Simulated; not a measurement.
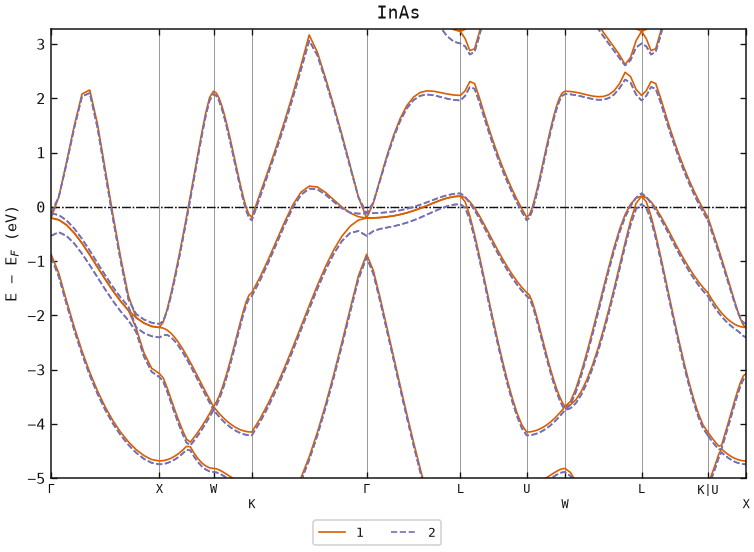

Band structures of rocksalt InAs, space group Fm-3m, 2 atoms in the primitive cell (cubic a = 5.755 Å), by two methods on the same cell. Each is counted from its own Fermi level.

Which curve is which? The methods: LDA, LDA+SOC.

Answer. 1 is LDA; 2 is LDA+SOC. LDA gives a metal and LDA+SOC gives a metal. Spin-orbit coupling splits levels that are degenerate without it.

Settings. LDA: built-in PAW, no spin polarisation, no spin-orbit coupling, 8×8×8 k mesh, 420 eV cutoff, Fermi-Dirac smearing of 0.05 eV. LDA+SOC: built-in PAW, spin-orbit coupling, no magnetisation, 6×6×6 k mesh, 420 eV cutoff, Fermi-Dirac smearing of 0.05 eV.

Bands are joined in order of energy. The cell is at −5 GPa in LDA+SOC and −5 GPa in LDA. The PAW data sets were made with another functional. The usual form of InAs is zincblende.

Wall time of the runs with 2 atoms in the input: LDA band structure, 3.5 s; LDA band structure with spin-orbit coupling, 18 s. They ran on 2 threads of Arm Neoverse V1. The times give a sense of scale, and aren't a controlled comparison. The hosts were shared, and the program was a development build.
